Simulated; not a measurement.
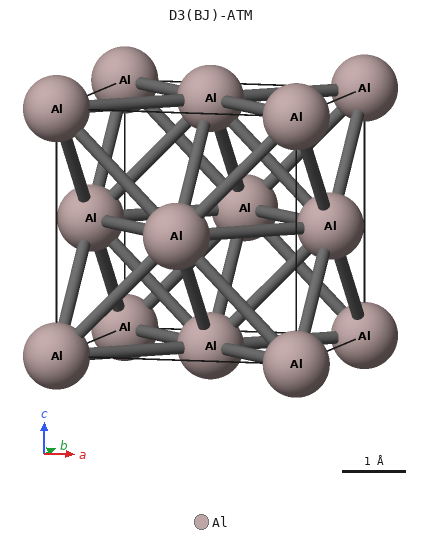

Crystalline Al (set up in Fm-3m), relaxed (cell and atoms) with several dispersion corrections. The picture shows the result with D3(BJ)-ATM. Style: ball-and-stick. Shown: the conventional cell (4 times the calculation's cell), slightly off an axis. Lengths and directions refer to the drawn axes.

Computed with an electronic-structure code: PBEsol, built-in PAW. (plane-wave cutoff 420 eV; k-point mesh 11 × 11 × 11; occupations fermi-dirac; smearing width 0.05 eV; no spin polarisation; cell and atoms relaxed; force threshold 0.01 eV/Å)

```json
{"dispersion correction": "D3(BJ)-ATM", "volume (Å³/atom)": "15.658", "a (Å)": "3.971"}
{"dispersion correction": "none", "volume (Å³/atom)": "16.209", "a (Å)": "4.017"}
{"dispersion correction": "D4", "volume (Å³/atom)": "15.845", "a (Å)": "3.987"}
{"dispersion correction": "D3(BJ)", "volume (Å³/atom)": "?", "a (Å)": "?"}
```

> One row is withheld. What does the calculation give there?

With D3(BJ) the volume is the smallest of the series, below D3(BJ)-ATM (15.658). The calculation gives 15.594 Å³/atom (a = 3.966 Å). In order of volume: D3(BJ) < D3(BJ)-ATM < D4 < none; the spread is 3.9 %.

Whether another phase lies lower wasn't checked.

Timing: 4 timed runs behind this took 1 to 1.7 s of wall time each, on 2 threads of Intel Xeon Platinum 8488C (Sapphire Rapids). Among them: PBEsol cell relaxation, 1 s; PBEsol+D3(BJ) cell relaxation, 1.2 s; PBEsol+D4 cell relaxation, 1.5 s. Each time covers all that its run computed. The hosts were shared, and the program was a development build.
